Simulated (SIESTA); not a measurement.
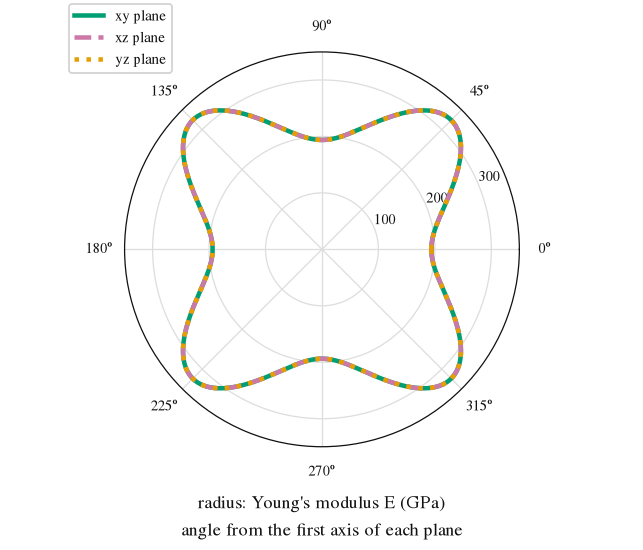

The picture above shows the Young's modulus as a function of direction in the xy, xz and yz planes.

Method: DFT in numerical atomic orbitals with pseudopotentials, no spin polarisation; elastic constants in Voigt order on the axes of the given cell (SIESTA 5.4.2). Level: PBE.

Question: For which of these solids was it computed?
A. CdSe, P6_3mc (No. 186), 30.1 Å³/atom
B. SnS₂, P-3m1 (No. 164), 24.0 Å³/atom
C. AlN, F-43m (No. 216), 10.7 Å³/atom

Answer: C, AlN: E along x, y, z: 194, 194, 194 GPa. The others give: CdSe, E along x, y, z: 41.7, 41.7, 52.6 GPa; SnS₂, E along x, y, z: 105, 104, 15.9 GPa.

Timing: 3 timed runs behind this (PBE elastic-constant; inputs of 2 to 4 atoms) took 20 to 35 min of wall time each, on one thread of various AMD EPYC and Arm Neoverse processors. The hosts were shared, so the times are rough.
